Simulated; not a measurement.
Single-point calculation, with input and output: Co3Sn2 (part 2 of 2)

The same run, continued: Co3Sn2 (P-6m2, 5 atoms in the cell); DFT r2SCAN, scalar-relativistic, plane waves, PAW; cutoff 500 eV, 6×6×4 k-mesh, Gaussian smearing of 0.1 eV, collinear spins. The structure derives from a Materials Project entry. The run did not end well.

Geometry of the input (Å; fractional positions):
```
4.2230  0.0000  0.0000
-2.1115  3.6572  0.0000
0.0000  0.0000  5.0669
Co 0.0000  0.0000  0.7464
Co 0.0000  0.0000  0.2536
Co 0.6667  0.3333  0.0000
Sn 0.6667  0.3333  0.5000
Sn 0.3333  0.6667  0.0000
```

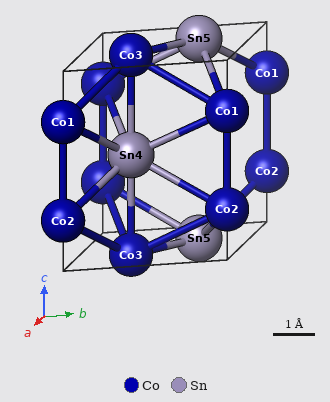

The structure (ball-and-stick view of the cell of the calculation, seen slightly off an axis; atoms are numbered from 1 in the order of the input). An atom can appear more than once, as a periodic image.

Output, continued
```
  greatest PAW one-centre occupation: 1.005 electrons in one spin orbital (limit 2), on the Co atom at site 0 (counted from 0), in its partial waves of l = 1
Symmetry: 4 space group operations
k-points: 39 of 144 (time reversal used)
Initial density: read from a saved state, or passed on in memory by an earlier SCF of this step, an earlier step, the calling program or the single point that the run made first
Starting moments: Σ|m| = 9 μB on 3 of 5 sites; this step starts from the density that it was given
Initial wavefunctions: those read from a saved state, or passed on in memory by an earlier step or the calling program
iter 1 solved again at ethr=1.19e-10 eV; its pass at ethr=1.27e-6 eV (dr2=9.39e-8 eV) is discarded
SCF iter   1: F=—  HF=-27471.097258 eV  |F-HF|=—  |Δ(HF+E_count)|=         —  Δρ=8.47e-6 (↑3.56e-6 ↓8.47e-6)  dr2=9.39e-8  dr2_τ=3.32e-10  dr2_m=5.74e-9  M=3.754 μB ∫|m|=4.624 μB  ethr=1.19e-10  ⟨swp⟩=1.0  Hψ=17556  notcnv=0
preconditioner: auto → Kerker (q_TF=auto, 2.733 Å⁻¹)  [metal: Δε(μ)=0.029 eV  Ē_g=16.040 eV  σ=0.100 eV  W_gap=0.16  n_scr=22 (ndim 8)  ℏωp=31.1 eV  f_vac=0.015  D(μ)=6.22/eV (n_scr^D=72)]
spin=Collinear: Kerker preconditioning applied to the charge; magnetization (m = ρ↑ − ρ↓) channel mixes plain (no charge-response kernel on spin).
SCF iter   2: F=—  HF=-27471.117455 eV  |F-HF|=—  |Δ(HF+E_count)|=   2.02e-2  Δρ=1.45e-3 (↑1.45e-3 ↓9.42e-4)  dr2=1.34e-3  dr2_τ=3.08e-5  dr2_m=5.56e-4  M=3.990 μB ∫|m|=4.837 μB  ethr=1.27e-6  ⟨swp⟩=1.0  Hψ=17559  notcnv=0
SCF iter   3: F=—  HF=-27471.122060 eV  |F-HF|=—  |Δ(HF+E_count)|=   4.60e-3  Δρ=6.92e-4 (↑2.30e-4 ↓6.92e-4)  dr2=3.39e-4  dr2_τ=3.44e-6  dr2_m=6.06e-5  M=4.144 μB ∫|m|=4.990 μB  ethr=1.27e-6  ⟨swp⟩=1.0  Hψ=11825  notcnv=0
SCF iter   4: F=—  HF=-27471.122086 eV  |F-HF|=—  |Δ(HF+E_count)|=   2.58e-5  Δρ=2.75e-4 (↑1.36e-4 ↓2.75e-4)  dr2=1.12e-4  dr2_τ=4.20e-7  dr2_m=5.61e-6  M=4.148 μB ∫|m|=4.995 μB  ethr=6.96e-7  ⟨swp⟩=1.0  Hψ=9176  notcnv=0
SCF iter   5: F=—  HF=-27471.122093 eV  |F-HF|=—  |Δ(HF+E_count)|=   7.49e-6  Δρ=1.49e-5 (↑9.45e-6 ↓1.49e-5)  dr2=2.92e-7  dr2_τ=3.65e-9  dr2_m=4.30e-8  M=4.150 μB ∫|m|=4.997 μB  ethr=1.78e-7  ⟨swp⟩=1.0  Hψ=8580  notcnv=0
SCF iter   6: F=-27471.122093 eV  HF=-27471.122093 eV  |F-HF|=5.63e-9  |Δ(HF+E_count)|=   1.84e-7  Δρ=2.21e-6 (↑1.55e-6 ↓2.21e-6)  dr2=9.44e-9  dr2_τ=1.57e-10  dr2_m=1.39e-9  M=4.150 μB ∫|m|=4.997 μB  ethr=1.27e-10  ⟨swp⟩=2.0  Hψ=11019  notcnv=0
SCF iter   7: F=-27471.122093 eV  HF=-27471.122093 eV  |F-HF|=5.57e-9  |Δ(HF+E_count)|=  7.64e-11  Δρ=2.20e-6 (↑1.54e-6 ↓2.20e-6)  dr2=9.36e-9  dr2_τ=1.58e-10  dr2_m=1.37e-9  M=4.150 μB ∫|m|=4.997 μB  ethr=1.19e-11  ⟨swp⟩=1.0  Hψ=13108  notcnv=0
SCF 2 converged in 7 iterations: F = -27471.122093 eV  dr2 = 9.36e-9
  greatest PAW one-centre occupation: 1.005 electrons in one spin orbital (limit 2), on the Co atom at site 1 (counted from 0), in its partial waves of l = 1
iter 1 solved again at ethr=1.20e-11 eV; its pass at ethr=3.10e-3 eV (dr2=9.45e-9 eV) is discarded
SCF iter   1: F=-27471.122093 eV  HF=-27471.122093 eV  |F-HF|=5.57e-9  |Δ(HF+E_count)|=         —  Δρ=2.20e-6 (↑1.54e-6 ↓2.20e-6)  dr2=9.35e-9  dr2_τ=1.58e-10  dr2_m=1.37e-9  M=4.150 μB ∫|m|=4.997 μB  β_m=1.20  ethr=1.20e-11  ⟨swp⟩=1.8  Hψ=13713  notcnv=0
preconditioner: auto → Kerker (q_TF=auto, 2.733 Å⁻¹)  [metal: Δε(μ)=0.009 eV  Ē_g=16.052 eV  σ=0.100 eV  W_gap=0.05  n_scr=22 (ndim 8)  ℏωp=31.1 eV  f_vac=0.014  D(μ)=3.92/eV (n_scr^D=28)]
spin=Collinear: Kerker preconditioning applied to the charge; magnetization (m = ρ↑ − ρ↓) channel mixes plain (no charge-response kernel on spin).
SCF iter   2: F=-27471.122093 eV  HF=-27471.122093 eV  |F-HF|=2.16e-9  |Δ(HF+E_count)|=  5.38e-10  Δρ=9.46e-7 (↑9.37e-7 ↓9.46e-7)  dr2=3.61e-9  dr2_τ=1.38e-11  dr2_m=9.91e-11  M=4.150 μB ∫|m|=4.997 μB  ethr=1.18e-11  ⟨swp⟩=5.9  Hψ=11840  notcnv=0
SCF 3 converged in 2 iterations: F = -27471.122093 eV  dr2 = 3.61e-9
Symmetry: 2 space group operations
k-points: 47 of 144 (time reversal used)
iter 1 solved again at ethr=4.57e-12 eV; its pass at ethr=1.27e-6 eV (dr2=3.61e-9 eV) is discarded
SCF iter   1: F=-27471.122093 eV  HF=-27471.122093 eV  |F-HF|=2.16e-9  |Δ(HF+E_count)|=         —  Δρ=9.47e-7 (↑9.37e-7 ↓9.47e-7)  dr2=3.61e-9  dr2_τ=1.39e-11  dr2_m=9.88e-11  M=4.150 μB ∫|m|=4.997 μB  ethr=4.57e-12  ⟨swp⟩=1.0  Hψ=21216  notcnv=0
spin=Collinear: Kerker preconditioning applied to the charge; magnetization (m = ρ↑ − ρ↓) channel mixes plain (no charge-response kernel on spin).
SCF iter   2: F=-27471.131844 eV  HF=-27471.137576 eV  |F-HF|=5.73e-3  |Δ(HF+E_count)|=   1.55e-2  Δρ=2.68e-3 (↑1.67e-3 ↓2.68e-3)  dr2=7.79e-3  dr2_τ=6.20e-5  dr2_m=1.77e-3  M=4.034 μB ∫|m|=4.895 μB  ethr=1.27e-6  ⟨swp⟩=1.0  Hψ=21088  notcnv=0
SCF iter   3: F=-27471.153475 eV  HF=-27471.156731 eV  |F-HF|=3.26e-3  |Δ(HF+E_count)|=   1.92e-2  Δρ=1.93e-3 (↑4.84e-4 ↓1.93e-3)  dr2=4.02e-3  dr2_τ=2.30e-5  dr2_m=6.14e-4  M=3.724 μB ∫|m|=4.589 μB  ethr=1.27e-6  ⟨swp⟩=1.0  Hψ=14834  notcnv=0
SCF iter   4: F=-27471.155306 eV  HF=-27471.157427 eV  |F-HF|=2.12e-3  |Δ(HF+E_count)|=   6.96e-4  Δρ=1.32e-3 (↑4.95e-4 ↓1.32e-3)  dr2=2.39e-3  dr2_τ=7.69e-6  dr2_m=1.50e-4  M=3.693 μB ∫|m|=4.549 μB  ethr=1.27e-6  ⟨swp⟩=1.0  Hψ=12755  notcnv=0
SCF iter   5: F=-27471.157312 eV  HF=-27471.157327 eV  |F-HF|=1.49e-5  |Δ(HF+E_count)|=   1.00e-4  Δρ=1.12e-4 (↑6.04e-5 ↓1.12e-4)  dr2=1.54e-5  dr2_τ=7.71e-8  dr2_m=7.37e-7  M=3.693 μB ∫|m|=4.549 μB  ethr=1.27e-6  ⟨swp⟩=1.0  Hψ=10396  notcnv=0
SCF iter   6: F=-27471.157327 eV  HF=-27471.157328 eV  |F-HF|=1.43e-7  |Δ(HF+E_count)|=   9.93e-7  Δρ=1.08e-5 (↑7.17e-6 ↓1.08e-5)  dr2=1.24e-7  dr2_τ=1.44e-9  dr2_m=9.42e-9  M=3.692 μB ∫|m|=4.548 μB  ethr=2.57e-8  ⟨swp⟩=1.0  Hψ=10356  notcnv=0
SCF iter   7: F=-27471.157328 eV  HF=-27471.157328 eV  |F-HF|=4.71e-9  |Δ(HF+E_count)|=   4.80e-8  Δρ=2.02e-6 (↑7.48e-7 ↓2.02e-6)  dr2=4.81e-9  dr2_τ=3.47e-11  dr2_m=4.75e-10  M=3.692 μB ∫|m|=4.548 μB  ethr=1.27e-10  ⟨swp⟩=1.4  Hψ=13404  notcnv=0
SCF iter   8: F=-27471.157328 eV  HF=-27471.157328 eV  |F-HF|=4.69e-9  |Δ(HF+E_count)|=  3.27e-11  Δρ=2.02e-6 (↑7.48e-7 ↓2.02e-6)  dr2=4.81e-9  dr2_τ=3.60e-11  dr2_m=4.85e-10  M=3.692 μB ∫|m|=4.548 μB  ethr=6.09e-12  ⟨swp⟩=1.1  Hψ=15564  notcnv=0
SCF 4 converged in 8 iterations: F = -27471.157328 eV  dr2 = 4.81e-9
iter 1 solved again at ethr=6.10e-12 eV; its pass at ethr=3.10e-3 eV (dr2=4.82e-9 eV) is discarded
SCF iter   1: F=-27471.157328 eV  HF=-27471.157328 eV  |F-HF|=4.69e-9  |Δ(HF+E_count)|=         —  Δρ=2.02e-6 (↑7.46e-7 ↓2.02e-6)  dr2=4.80e-9  dr2_τ=3.61e-11  dr2_m=4.86e-10  M=3.692 μB ∫|m|=4.548 μB  β_m=1.20  ethr=6.10e-12  ⟨swp⟩=2.1  Hψ=19662  notcnv=0
preconditioner: auto → Kerker (q_TF=auto, 2.733 Å⁻¹)  [metal: Δε(μ)=0.029 eV  Ē_g=16.041 eV  σ=0.100 eV  W_gap=0.16  n_scr=22 (ndim 8)  ℏωp=31.1 eV  f_vac=0.015  D(μ)=2.01/eV (n_scr^D=20)]
spin=Collinear: Kerker preconditioning applied to the charge; magnetization (m = ρ↑ − ρ↓) channel mixes plain (no charge-response kernel on spin).
SCF iter   2: F=-27471.157328 eV  HF=-27471.157328 eV  |F-HF|=8.83e-9  |Δ(HF+E_count)|=  2.87e-10  Δρ=3.63e-6 (↑5.28e-7 ↓3.63e-6)  dr2=1.05e-8  dr2_τ=3.24e-11  dr2_m=1.87e-9  M=3.692 μB ∫|m|=4.548 μB  ethr=6.08e-12  ⟨swp⟩=5.9  Hψ=14198  notcnv=0
SCF 5 converged in 2 iterations: F = -27471.157328 eV  dr2 = 1.05e-8
Symmetry: 1 space group operations
k-points: 76 of 144 (time reversal used)
iter 1 solved again at ethr=1.33e-11 eV; its pass at ethr=1.27e-6 eV (dr2=1.05e-8 eV) is discarded
SCF iter   1: F=-27471.157328 eV  HF=-27471.157328 eV  |F-HF|=8.84e-9  |Δ(HF+E_count)|=         —  Δρ=3.63e-6 (↑5.27e-7 ↓3.63e-6)  dr2=1.05e-8  dr2_τ=3.25e-11  dr2_m=1.87e-9  M=3.692 μB ∫|m|=4.548 μB  ethr=1.33e-11  ⟨swp⟩=1.0  Hψ=34351  notcnv=0
spin=Collinear: Kerker preconditioning applied to the charge; magnetization (m = ρ↑ − ρ↓) channel mixes plain (no charge-response kernel on spin).
SCF converged after 2 iterations
Magnetization: 3.6922 μB (41.3461 up, 37.6539 down)
Absolute magnetization: 4.5489 μB (∫|ρ↑−ρ↓|, with the PAW one-centre terms)
Spin contamination: 0.2066 ħ² per cell (⟨S²⟩ above its minimum at these occupations)
Per-site moments (μB) at R_I (Å): [(1.729431054708318, 1.02981033447435), (1.6230734424137638, 1.02981033447435), (0.7160001136692213, 1.005735081307761), (-0.03840280293638478, 1.0450386375), (-0.030147400845548785, 1.005735081307761)]
Free energy (F): -27471.157328 eV
Harris-Foulkes:  -27471.157328 eV  (|F-HF|=8.83e-9)
Internal energy: -27471.147283 eV  (E = F + TS)
E sigma→0 (E₀):  -27471.152305 eV
Entropy (-TS):   -0.010045 eV (-2.009 meV/atom)
Fermi energy:    15.411042 eV
--- Per-component energies (eV) ---
  E_band       = -1008.344189
  E_kinetic    = 1739.311995
  E_local      = -11825.259812  (includes V_loc(G=0)·N_el)
  E_nonlocal   = 1322.423155
  E_hartree    = 5437.182158
  E_xc         = -1219.557305
  E_vxc        = -895.734382  (∫ρ·V_xc dr)
  E_paw        = -12908.467814  (= ΣΔE_a)
  E_vpaw       = -2280.699771  (= ΣTr[D̂ρ^β])
  E_aug_tail   = 0.000105  (compensation charges beyond the density's cutoff)
  E_vtau       = 57.250542  (kinetic-family band-sum trace: ∫τ·v_τ [+ j·A + Jᵃ·Aᵃ] dr)
  E_ewald      = -10017.364786
  E_core_change = 0.585021  (= ΣΔE_core)
  E_smearing   = -0.010045  (= −TS)
  E_closure    = -0.000000  (closes the sum)
  Σ components = -27471.157328   (vs F -27471.157328, Δ=0.00e0)
--- Forces (eV/Å), atoms counted from 1 ---
  atom   1  Co     0.00000000    -0.10579279     0.08469676
  atom   2  Co    -0.00000000     0.15356988     0.16685824
  atom   3  Co    -0.00000000     0.09077194    -0.33176642
  atom   4  Sn    -0.00000000     0.02089190    -0.12162298
  atom   5  Sn     0.00000000    -0.15944147     0.20182483
  max |Σ_I F_I| component: 9.56e-6 eV/Å
--- Stress (GPa, compression-positive) ---
        0.923908       0.000000      -0.000000
        0.000000      -0.626996       0.140319
       -0.000000       0.140310      -0.829498
  P = ⅓ Tr σ = -0.1775 GPa (-1.775 kbar)
--- Band table (eV; the first three rows and the last of 94) ---
  k-point 0 ↑: bands = ["-84.5582", "-84.2910", "-83.2282", "-46.5268", "-46.4826", "-46.4322", "-46.1559", "-45.9914", "-45.9634", "-45.1257", "-45.1101", "-45.0756", "-6.7388", "-6.6879", "-6.6839", "-6.6120", "-6.6118", "-6.4944", "-6.4591", "-6.4591", "-6.4309", "-6.4294", "3.7161", "8.8406", "10.0634", "10.7902", "10.9976", "11.5893", "11.7066", "11.8532", "12.1814", "12.3795", "13.0120", "13.1015", "13.3149", "13.3328", "13.8510", "14.0533", "14.7007", "15.0072", "17.1312", "17.1995", "18.5679", "18.6356", "18.7469", "20.2792", "20.6131", "21.9416", "21.9425", "23.5982", "23.6155", "24.4499", "26.1300"]
  k-point 1 ↑: bands = ["-84.5581", "-84.2910", "-83.2282", "-46.5212", "-46.4826", "-46.4310", "-46.1628", "-45.9915", "-45.9635", "-45.1257", "-45.1103", "-45.0757", "-6.7367", "-6.6858", "-6.6817", "-6.6173", "-6.6172", "-6.4846", "-6.4561", "-6.4561", "-6.4300", "-6.4286", "4.0951", "7.1870", "10.9008", "11.1210", "11.2633", "11.7091", "11.8879", "11.9154", "12.1210", "12.2863", "12.6810", "12.6838", "13.4652", "13.6217", "13.8725", "13.9114", "14.0169", "16.2262", "17.6301", "17.6997", "18.7321", "18.7937", "19.1217", "19.3965", "20.8610", "21.0182", "21.0332", "22.1882", "22.2035", "23.1952", "25.7218"]
  k-point 2 ↑: bands = ["-84.5580", "-84.2911", "-83.2282", "-46.5156", "-46.4826", "-46.4297", "-46.1699", "-45.9916", "-45.9635", "-45.1257", "-45.1105", "-45.0757", "-6.7346", "-6.6829", "-6.6785", "-6.6239", "-6.6237", "-6.4747", "-6.4508", "-6.4506", "-6.4313", "-6.4298", "4.9064", "5.7340", "11.0645", "11.3209", "11.6076", "11.7439", "11.8103", "12.1428", "12.2264", "12.4216", "12.4367", "12.4501", "13.3444", "13.5068", "13.7364", "13.8965", "13.9809", "17.3441", "18.4929", "18.5099", "18.5852", "18.8193", "18.8703", "20.0970", "20.1020", "20.3374", "20.9721", "21.1709", "21.1993", "22.5774", "22.5950"]
  k-point 46 ↓: bands = ["-82.1135", "-81.8298", "-81.7096", "-44.0271", "-44.0033", "-43.9898", "-43.7341", "-43.7146", "-43.7115", "-43.6064", "-43.6042", "-43.5693", "-6.7330", "-6.7079", "-6.6957", "-6.6390", "-6.6166", "-6.4828", "-6.4725", "-6.4615", "-6.4580", "-6.4427", "6.0641", "7.5053", "9.6436", "10.6696", "11.5815", "12.6158", "12.8369", "13.4353", "13.5445", "13.7631", "14.0251", "14.3261", "14.4239", "14.8251", "14.9922", "15.1190", "15.7448", "15.9061", "16.1576", "16.4548", "17.5537", "18.8037", "20.3192", "21.2581", "22.2544", "23.0668", "23.9882", "25.5597", "27.1598", "27.7649", "27.9582"]
--- Löwdin populations: 5 sites ---
  site symbol       q [e]    m [muB]
     0     Co     16.4695     1.7100
     1     Co     16.4789     1.6238
     2     Co     16.6999     0.6978
     3     Sn     14.4097    -0.1133
     4     Sn     14.3263    -0.1001
  spilling = 0.007794 (of n_electrons = 79.000000)
Error: SIGTERM received: cancelled ahead of the end of the searches for a lower state and the checks behind the self-consistent cycle: the result that stood is reported, with what was made of it, and may lie above the state on which the run would have ended. A resume of [file] goes on from the state saved last, or from a result that was left at `state.next`, and makes the searches and checks that nothing else bars: give the resume the same folder of runs
Name the folder of runs with --runs-dir
```

File populations.tsv
```
# site	symbol	l	j	q_up	q_dn
# orbitals = lowdin
# n_electrons = 79.000000
# spilling = 0.007794
0	Co	0_3S	-	0.990933	0.991474
0	Co	0_4S	-	0.322352	0.323770
0	Co	1_3P	-	2.998218	2.998140
0	Co	2_3D	-	4.778260	3.066363
1	Co	0_3S	-	0.990984	0.991574
1	Co	0_4S	-	0.320823	0.321884
1	Co	1_3P	-	2.998181	2.998109
1	Co	2_3D	-	4.741367	3.115953
2	Co	0_3S	-	0.985831	0.986021
2	Co	0_4S	-	0.286205	0.299213
2	Co	1_3P	-	2.996747	2.996836
2	Co	2_3D	-	4.430077	3.718979
3	Sn	0_5S	-	0.737975	0.741674
3	Sn	1_5P	-	1.413819	1.523507
3	Sn	2_4D	-	4.996405	4.996346
4	Sn	0_5S	-	0.728388	0.721114
4	Sn	1_5P	-	1.388819	1.497020
4	Sn	2_4D	-	4.995901	4.995049
```

Outcome

| quantity | value |
| --- | --- |
| outcome | stopped at the time limit |
| space group (tolerance 0.01 Å) | P-6m2 (187) |
| electrons treated | 79 |
| free energy | −27471.1573 eV |
| Fermi energy | 15.411 eV |
| net moment of the cell | 3.69 μB |
| integrated absolute moment | 4.55 μB |
| pressure | −0.18 GPa |
| largest force (length of the vector) | 0.344 eV/Å |
| wall time | 8.3 min |
| peak memory | 1.7 GiB |

The run was cut off by its time limit, so the output is incomplete. The electronic state found may not be the lowest one. Notes on the run: the search outside the symmetry group is no proof of a minimum; the state was not tested for a lower one.
